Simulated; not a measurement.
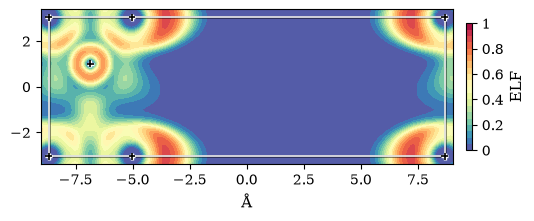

The electron localisation function on a plane through atoms (crosses mark nuclei in the plane).

Level of theory: DFT PBE+D3(BJ), scalar-relativistic, plane waves, PAW.

Candidates:
A. InSe (slab), a = 8.07 Å, b = 8.07 Å, c = 21.36 Å, α = 90.00°, β = 90.00°, γ = 120.00°. 
B. Te2W, a = 3.51 Å, b = 3.51 Å, c = 17.35 Å, α = 90.00°, β = 90.00°, γ = 120.00°. Space group P-6m2; a cell that goes back to a database of computed crystals (as listed there, or changed since), not necessarily the ambient phase.
C. CaO (slab), a = 6.76 Å, b = 6.76 Å, c = 20.78 Å, α = 90.00°, β = 90.00°, γ = 90.00°. 

### Which candidate gave the map?

Candidate B: Te2W on the (110) plane of the conventional cell, which holds Te and W. Te–W (2.73 Å): the ELF peaks at about 0.65 between the atoms.

Cost: 3 timed runs behind this (inputs of 3 to 24 atoms) needed 21 to 69 s of wall time each, on 1 to 4 threads of various Arm Neoverse and Intel Xeon processors. The hosts were shared with other jobs. The program was a development build.
